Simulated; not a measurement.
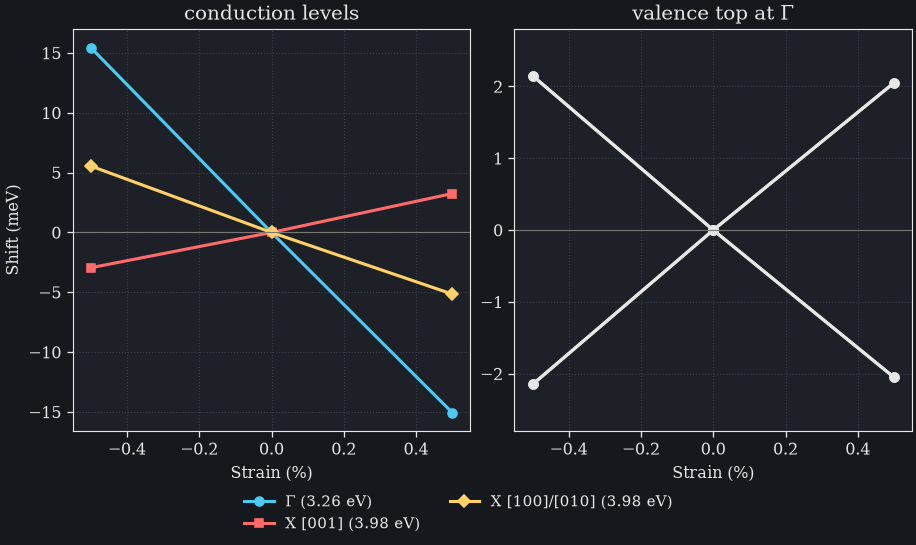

Shifts of the lowest conduction level at the points named, against the centre of the valence top at Γ (unstrained energies in the legend), and the splitting of that top about its centre. Directions are on the cubic axes.

System: rocksalt NaI, space group Fm-3m, 2 atoms in the primitive cell, in a cell relaxed beforehand; cubic a = 6.262 Å. Here the cell is stretched along z by ±0.5 %, with x and y held, and the atoms are carried along without relaxing. Method: LDA, built-in PAW set, spin-orbit coupling, no magnetisation, 6×6×6 k mesh, 420 eV cutoff, fixed occupations.

### How fast does each conduction level move?

For each 1 % of strain: −30 meV at Γ, +6 meV at X [001] and −11 meV at X [100]/[010].

### What shear deformation potential follows for the X levels?

For the X levels E[001] − E[100] = Ξu (εzz − εxx), and the splitting is +17 meV for 1 %, so Ξu = 1.7 eV.

### How does the valence top split?

The fourfold valence top splits at 8 meV for each 1 % of strain, into two pairs, which gives |b| = 0.42 eV from a splitting of 2|b| (εzz − εxx).

The PAW data sets were made with another functional. LDA, GGA and most meta-GGA functionals understate gaps.

Cost: 3 timed runs behind this (inputs of 2 atoms) needed 9.1 to 15 s of wall time each, on one thread of Arm Neoverse V2. Launch command: `dft run input.yaml --threads 1 --pin off --max-ram 3072MiB --backend cpu --events-out ev --progress --plain --runs-dir out`. The hosts were shared, so the times are rough. The program was a development build.
